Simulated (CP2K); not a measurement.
System: GaP, space group R-3m, 4 atoms in the primitive cell.

Space group R-3m:H (No. 166). a = 3.886 Å, b = 3.886 Å, c = 19.292 Å, α = 90.00°, β = 90.00°, γ = 120.00°
```json
{"atom": "Ga", "site": "6c", "symmetry": "3m", "x": "0.3333", "y": "0.6667", "z": "0.2313"}
{"atom": "P", "site": "6c", "symmetry": "3m", "x": "0.6667", "y": "0.3333", "z": "0.2759"}
```

Computed with CP2K 2026.2: LDA, GTH_POTENTIALS Ga GTH-PBE-q13, P GTH-PBE-q5; DZVP-MOLOPT-SR-GTH basis, no spin polarisation, no spin-orbit coupling, 8×8×8 k mesh.

What will the band structure look like? The path is Γ–L–B1|B–Z–Γ–X|Q–F–P1–Z|L–P.

The material is gapped. The gap along this path is 0.69 eV and indirect, from the valence-band top at Γ to the conduction-band bottom at F; the smallest direct gap is 0.89 eV, between Z and Γ. Two bands meet at the valence-band top at Γ: it is doubly degenerate (spin aside). The top valence band spans 1.9 eV and the lowest conduction band 2.2 eV. The direct gaps are 1.19 eV at Z, 2.31 eV at P1 and 2.31 eV at P.

The potentials were made for another functional. The basis of atomic orbitals isn't converged, which shifts gaps and empty levels. LDA, GGA and most meta-GGA functionals understate gaps. The cell is at −3 GPa in this functional and basis. The usual form of GaP is zincblende. In reduced coordinates of the cell that was run, L is (0.5, 0, 0), B1 is (0.5, 0.187, −0.187), B is (0.813, 0.5, 0.187), Z is (0.5, 0.5, 0.5), X is (0.343, 0, −0.343), Q is (0.657, 0.343, 0), F is (0.5, 0.5, 0), P1 is (0.657, 0.657, 0.187) and P is (0.813, 0.343, 0.343).

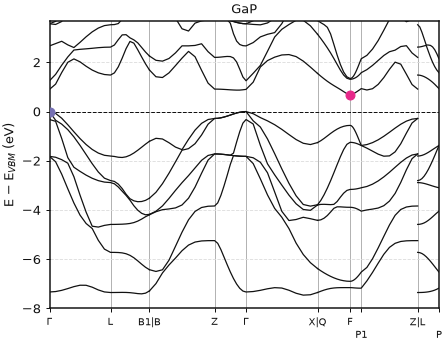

Band structure. Energies are counted from the top of the valence band.

The LDA band structure behind this (4 atoms in its input) took 2.4 min of wall time on one thread of Intel Xeon Platinum 8259CL (Skylake/Cascade Lake). Launch command: `OMP_NUM_THREADS=1 cp2k.psmp -i gap_bands.inp -o gap_bands.out`. The host was shared, so the time is rough.
